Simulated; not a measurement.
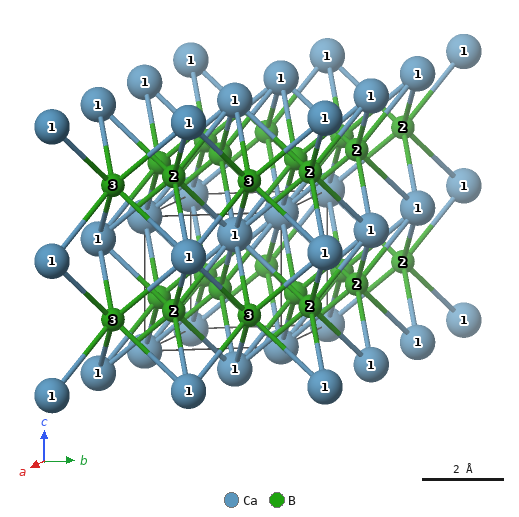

This is a symmetric starting cell of CaB₂ (made from another compound by putting Ca in place of Be). The picture is a ball-and-stick view of the cell of the calculation, repeated 3 × 2 × 2 with one cell outlined, seen slightly off an axis.

The calculation used DFT PBE, scalar-relativistic, plane waves, PAW. Settings: plane-wave cutoff 420 eV; k-point mesh 15 × 15 × 12; occupations gaussian; smearing width 0.1 eV; no spin polarisation.

The variant: All lengths are scaled by +2.3 % (volume +7.1 %), the atoms keeping their fractional coordinates. No relaxation follows. The starting cell wasn't computed here and needn't be at equilibrium, so the pressure needn't be due to the change alone.

### What is the effect?

The pressure is −4.0 GPa (not all of it need come from the change, since the unchanged cell can be under pressure at this level too). The principal stresses (compression positive) are 20.4 GPa along c and −16.2 GPa across it. All forces vanish by symmetry. Some distances before and after: B–Ca 2.624 → 2.685 Å. The space group stays P6/mmm (No. 191).

Drawn alike, the variant:

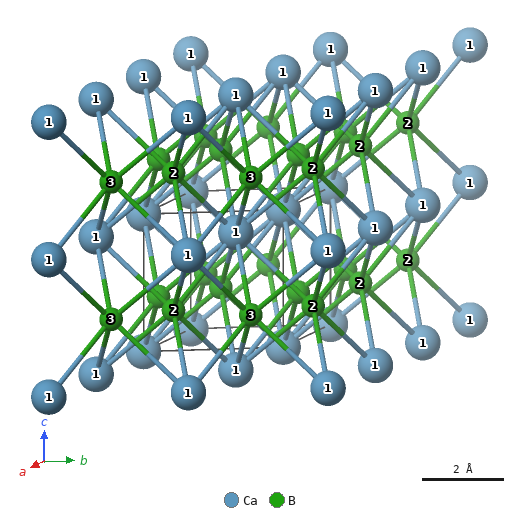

Cost: the PBE single point behind this (3 atoms in its input) took 11 s of wall time on one thread (processor not recorded). The command was `dft run input.yaml --threads 1 --pin off --max-ram 1331MiB --backend cpu --events-out ev --progress --plain --runs-dir out`. The program was a development build.
